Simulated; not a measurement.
TaAs (slab)

Input

```
crystal:
  lattice:
    - [3.4287004765, 0.0, 0.0]
    - [0.0, 3.4287004765, 0.0]
    - [0.0, 0.0, 25.632832481]
  atoms:
    - { symbol: As, position: [0.0, 0.0, 0.2925934933] }
    - { symbol: Ta, position: [0.0, 0.5, 0.3685169857] }
    - { symbol: As, position: [0.5, 0.0, 0.405556667] }
    - { symbol: Ta, position: [0.0, 0.0, 0.4814801594] }
    - { symbol: As, position: [0.5, 0.5, 0.5185198406] }
    - { symbol: Ta, position: [0.5, 0.0, 0.594443333] }
    - { symbol: As, position: [0.0, 0.5, 0.6314830143] }
    - { symbol: Ta, position: [0.5, 0.5, 0.7074065067] }
basis:
  ecutwfc: 420
kpoints:
  mp_grid: { grid: [10, 10, 1] }
hamiltonian:
  xc: pbesol
scf:
  occupations: { method: gaussian, width: 0.1 }
output:
  forces: true
  eigenvalues: true
  write_density: true
  write_potential: true
  elf: true
  volumetric_format: npy
relax:
  adjacent_minimum: "off"
  f_tol: 0.02
  max_steps: 60
efield:
  axis: 3
  dipole_correction: true
  ramp_width: 0.04
```

Command:

```sh
dft run input.yaml --threads 1 --pin off --max-ram 2560MiB --backend cpu --events-out ev --progress --plain --runs-dir out
```

The fields are those of the relaxed geometry.

The calculation used DFT PBEsol, scalar-relativistic, plane waves, PAW.

In a PAW calculation such maps are meaningful between the atoms, not at the nuclei.

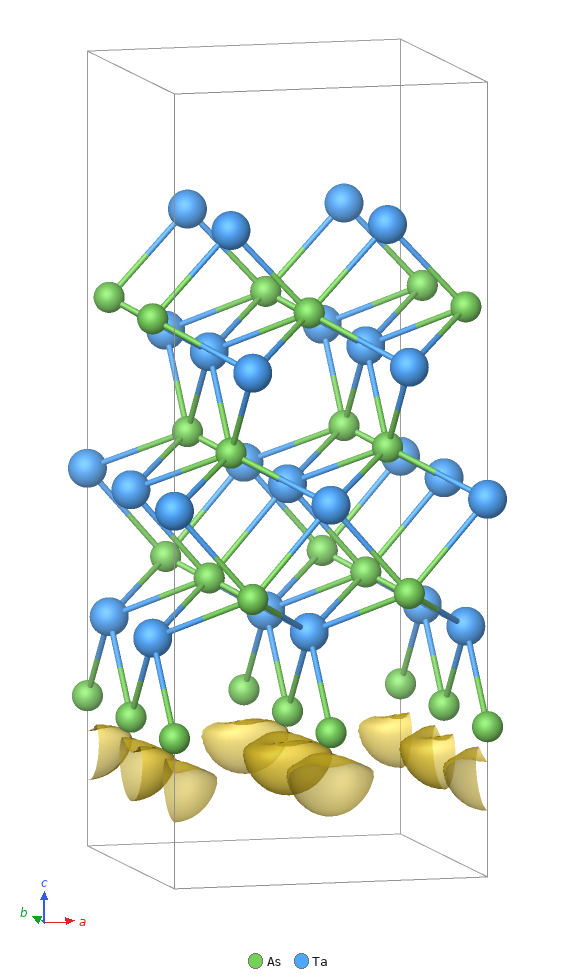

Figure 1. Isosurface of the electron localisation function at 0.75 (yellow), seen at an oblique angle. Only the valence region is drawn (cores and ρ < 0.01 e/Å³ removed). Sticks mark near contacts.

Question: Describe the localisation domains.

Answer: The ELF exceeds this value in one lobe on As, pointing away from the bonds (lone pairs), counted in one cell of 8 atoms. Counts are for one cell; the picture repeats the cell along the surface. Profiles from the grid: Ta–As (2.50 Å): the ELF is about 0.45 at the midpoint. Ta–As (2.57 Å): the ELF is about 0.55 at the midpoint.

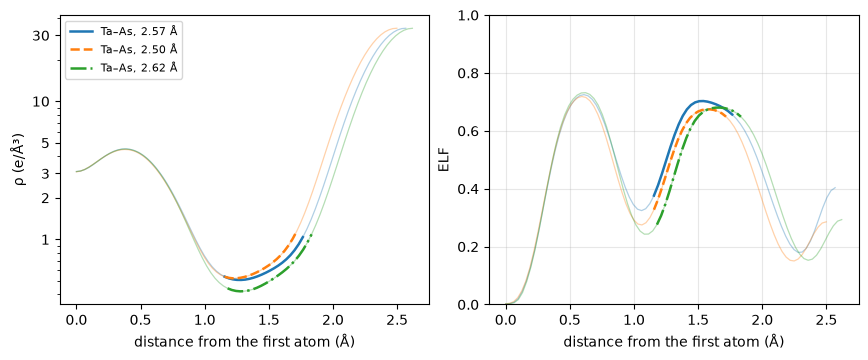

Figure 2. Valence pseudo-density and electron localisation function along straight lines between neighbouring atoms. Thin, pale parts lie inside the atomic spheres.

Question: What can be read from the curves?

Answer: Ta–As (2.57 Å): ρ is about 0.51 e/Å³ halfway; the ELF is about 0.55 at the midpoint.
Ta–As (2.50 Å): ρ at the midpoint is about 0.52 e/Å³; the ELF is about 0.45 at the midpoint.
Ta–As (2.62 Å): the density is about 0.42 e/Å³ at the midpoint; the ELF is about 0.45 at the midpoint.

Question: Metal or insulator at this level of theory?

Answer: It has no gap at the Fermi level at this level of theory.

Run time: the PBEsol relaxation behind this (8 atoms in its input) took 6.6 min of wall time on one thread of Intel Xeon Platinum 8259CL (Skylake/Cascade Lake), with a peak memory of 0.95 GiB. The host was shared with other jobs. The program was a development build.
